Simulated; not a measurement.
**Ge: density, localisation and related maps**

```xyz
4
Lattice="5.0897 0.0000 0.0000 0.0000 5.4057 0.0000 0.0000 0.0000 2.9303" Properties=species:S:1:pos:R:3 pbc="T T T"
Ge    0.0000    4.0543    0.1877
Ge    2.5448    1.3514    1.6528
Ge    0.0000    1.3514    2.7425
Ge    2.5448    4.0543    1.2774
```

Space group Imma; a structure from a database of computed crystals, not necessarily the ambient phase; computed pressure about −5 GPa in this cell.

Method: Kohn-Sham DFT of a periodic cell, r2SCAN, built-in PAW.

The density is the valence pseudo-density of a PAW calculation; it isn't the true density close to the nuclei.

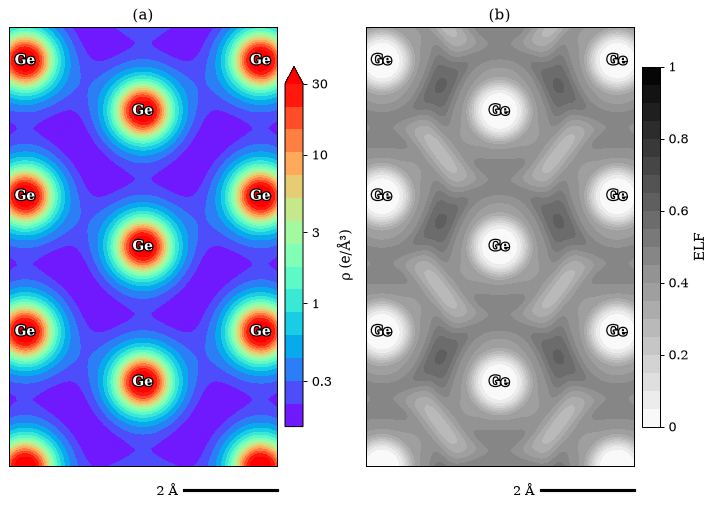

Figure 1. (a) valence charge density (pseudo); (b) electron localisation function on the (010) plane of the conventional cell.

What do the fields say about this system?

Answer. Atoms in the plane: Ge. Between the atoms the lowest density in this plane is 0.15 e/Å³.

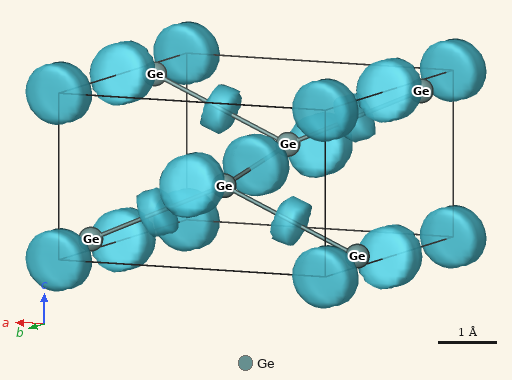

Figure 2. Isosurface of the ELF at 0.55 (cyan), seen at an oblique angle. Core shells and regions of very low density are left out. Sticks mark near contacts.

Where are the electrons localised?

Answer. The ELF exceeds this value in eight regions between bonded Ge–Ge atoms, counted in one cell of 4 atoms. Regions shared between cells count once. Profiles from the grid: Ge–Ge (2.73 Å): the ELF peaks at about 0.65 between the atoms.

Does the calculation make it a metal, or give it a gap?

Answer. It has no gap at the Fermi level at this level of theory.

Run time: the r2SCAN single point behind this (2 atoms in its input) took 10 s of wall time on 2 threads of Arm Neoverse V2, with a peak memory of 0.55 GiB. The command was `dft run input.yaml --threads 2 --pin off --max-ram 5632MiB --backend cpu --events-out ev --progress --plain --runs-dir out`. The host was shared, and the program was a development build.
